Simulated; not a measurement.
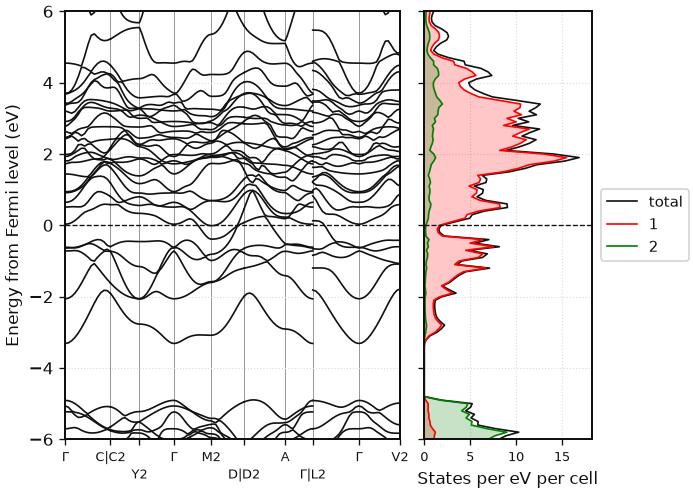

Band structure and density of states. Energies are counted from the Fermi level. The partial curves are projected on Löwdin-orthogonalised atomic shells.

Calculation on TiO, space group C2/m, 10 atoms in the cell; a = 5.09 Å, b = 5.09 Å, c = 5.83 Å, α = 105.87°, β = 105.87°, γ = 47.90°.

DFT r2SCAN, scalar-relativistic, plane waves, PAW, no spin polarisation, 10×10×6 k mesh.

### Assign each number in the legend. The candidates: O, Ti.

1 is Ti; 2 is O.

### Does this material conduct, going by its bands?

A metal: bands cross the Fermi level along this path.

Time and hardware: the r2SCAN single point behind this took 9.9 min of wall time on 2 threads of Intel Xeon at 2.5 GHz (Skylake/Cascade Lake). Shared host; development build.
